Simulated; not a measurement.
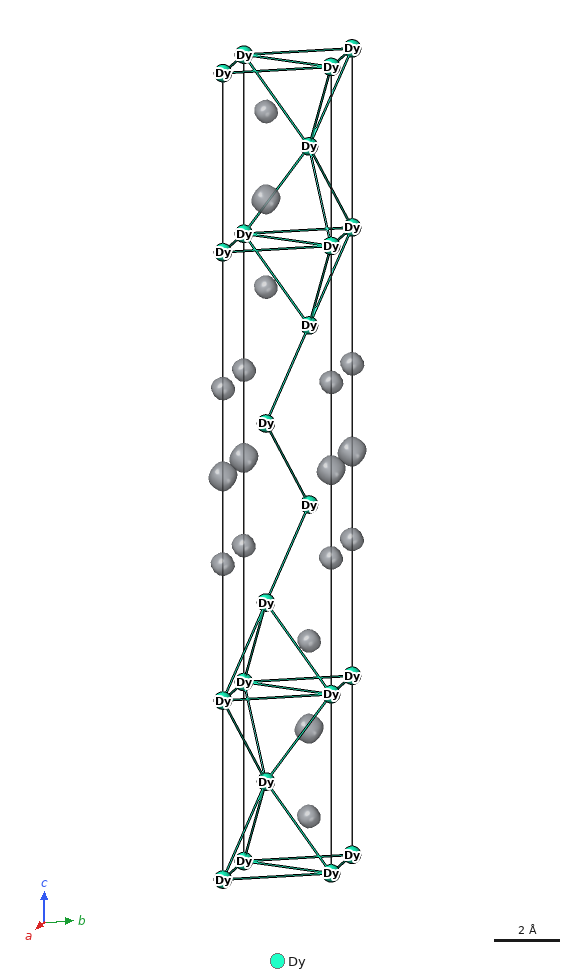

Figure. Dy. Isosurface of the ELF at 0.65 (grey), seen slightly off an axis. Only the valence region is drawn (cores and ρ < 0.01 e/Å³ removed). Sticks mark near contacts.

Space group R-3m; a cell that goes back to a database of computed crystals (as listed there, or changed since), not necessarily the ambient phase; the SCF solution may not be the lowest one; no Hubbard U on the f states and no spin–orbit coupling; the program warned that a lower state may break the symmetry; spin-polarised.

Method: Kohn-Sham DFT of a periodic cell, PBE, built-in PAW.

Core electrons are frozen (PAW), and the valence fields are smoothed inside the atomic spheres.

```xyz
9
Lattice="3.5867 0.0000 0.0000 -1.7933 3.1062 0.0000 0.0000 0.0000 25.5429" Properties=species:S:1:pos:R:3 pbc="T T T"
Dy    1.7934    1.0354    2.8432
Dy    0.0000    2.0708   11.3574
Dy    0.0000    0.0000   19.8716
Dy    0.0000    0.0000    5.6713
Dy    1.7934    1.0354   14.1855
Dy    0.0000    2.0708   22.6997
Dy    0.0000    0.0000    0.0000
Dy    1.7934    1.0354    8.5142
Dy    0.0000    2.0708   17.0287
```

### Describe the localisation domains.

The surface consists of nine pockets between the atoms, centred on no nucleus (multi-centre or interstitial), counted in one cell of 9 atoms. Any copies at cell faces, edges or corners count once. There are no localised bonds or lone pairs at this value. Profiles from the grid: Dy–Dy (3.51 Å): the ELF is about 0.15 at the midpoint; no shared electron pair shows on this line. Dy–Dy (3.59 Å): the ELF is about 0.15 at the midpoint (no localised pair shows between them).

### Which magnetic arrangement did the calculation end in?

Parallel moments (a ferromagnetic arrangement) in this solution; site moments Dy: +4.8 μB (×9) in one cell of 9 atoms.

Run time: the PBE single point behind this (3 atoms in its input) took 5.2 min of wall time on 2 threads of Arm Neoverse N1, with a peak memory of 1.5 GiB. Launch command: `dft run input.yaml --threads 2 --pin off --max-ram 5120MiB --backend cpu --events-out ev --progress --plain --runs-dir out`. The host was shared, so the time is rough. The program was a development build.
